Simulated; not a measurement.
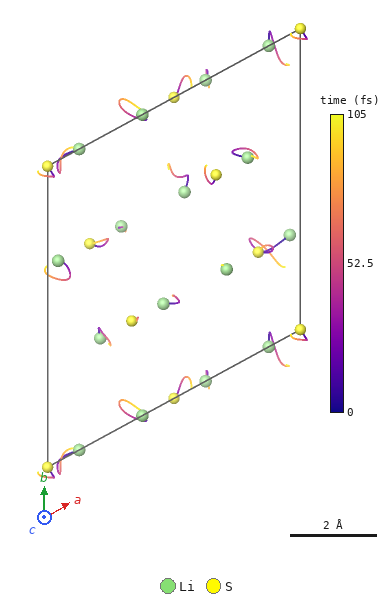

A Born-Oppenheimer molecular dynamics run of an 18-atom cell of Li2S (set up in Fm-3m), 105 fs long. Lines trace each atom's path, coloured by time; spheres stand at the starting positions. Seen along the c axis in the reduced simulation cell.

Level of theory: DFT PBE, scalar-relativistic, plane waves, PAW. Run with plane-wave cutoff 420 eV; k-point mesh 2 × 2 × 2; Fermi-Dirac smearing 0.155 eV; volume 1.06 times that of the reference cell; constant energy (NVE); velocities drawn for 1800 K; time step 1.5 fs.

Input
```yaml
crystal:
  lattice:
    - [5.8199499904, -2.9099749952, 2.9099749952]
    - [2.9099749952, -5.8199499904, -2.9099749952]
    - [5.8199499904, 2.9099749952, -2.9099749952]
  atoms:
    - { symbol: Li, position: [0.4583333333, 0.3333333333, 0.625] }
    - { symbol: Li, position: [0.9583333333, 0.3333333333, 0.125] }
    - { symbol: Li, position: [0.125, 1.0, 0.625] }
    - { symbol: Li, position: [0.625, 0.0, 0.125] }
    - { symbol: Li, position: [0.7916666667, 0.6666666667, 0.625] }
    - { symbol: Li, position: [0.2916666667, 0.6666666667, 0.125] }
    - { symbol: Li, position: [0.0416666667, 0.6666666667, 0.875] }
    - { symbol: Li, position: [0.5416666667, 0.6666666667, 0.375] }
    - { symbol: Li, position: [0.7083333333, 0.3333333333, 0.875] }
    - { symbol: Li, position: [0.2083333333, 0.3333333333, 0.375] }
    - { symbol: Li, position: [0.375, 0.0, 0.875] }
    - { symbol: Li, position: [0.875, 0.0, 0.375] }
    - { symbol: S, position: [0.1666666667, 0.6666666667, 0.5] }
    - { symbol: S, position: [0.6666666667, 0.6666666667, 0.0] }
    - { symbol: S, position: [0.8333333333, 0.3333333333, 0.5] }
    - { symbol: S, position: [0.3333333333, 0.3333333333, 0.0] }
    - { symbol: S, position: [0.5, 0.0, 0.5] }
    - { symbol: S, position: [0.0, 0.0, 0.0] }
basis:
  ecutwfc: 420
kpoints:
  mp_grid: { grid: [2, 2, 2], shift: [0.5, 0.5, 0.5] }
hamiltonian:
  xc: pbe
scf:
  occupations: { method: fermi_dirac, width: 0.1551 }
  lower_state_search: "off"
  convergence: { dr2_threshold: 1.0e-07 }
output:
  forces: true
  stress: true
md:
  timestep: 1.5
  n_steps: 70
  ensemble: nve
  temperature: 1800.0
  initial_velocities: maxwell_boltzmann
  seed: 29531
```

Command:
```bash
dft run input.yaml --threads 4 --pin off --max-ram 5120MiB --backend cpu --events-out ev --progress --plain --runs-dir out
```

Describe the motion.

Answer. In the second half of the run the atoms are, in the root-mean-square, this far from where they began (common drift taken out): Li 0.45 Å, S 0.35 Å. The run lasts only 105 fs, too short to tell vibration from diffusion. Over the second half the temperature averages 732 K (spread ±52 K). The first frame carries almost no forces, so kinetic energy first flows into potential energy: the temperature drops from 1800 to 553 K within 24 fs, and without a thermostat its mean stays below the start. The potential energy in the second half lies on average 131 meV per atom above the first frame. The mean pressure there is 1.1 GPa.

The run took roughly 6 core-minutes on a shared host.
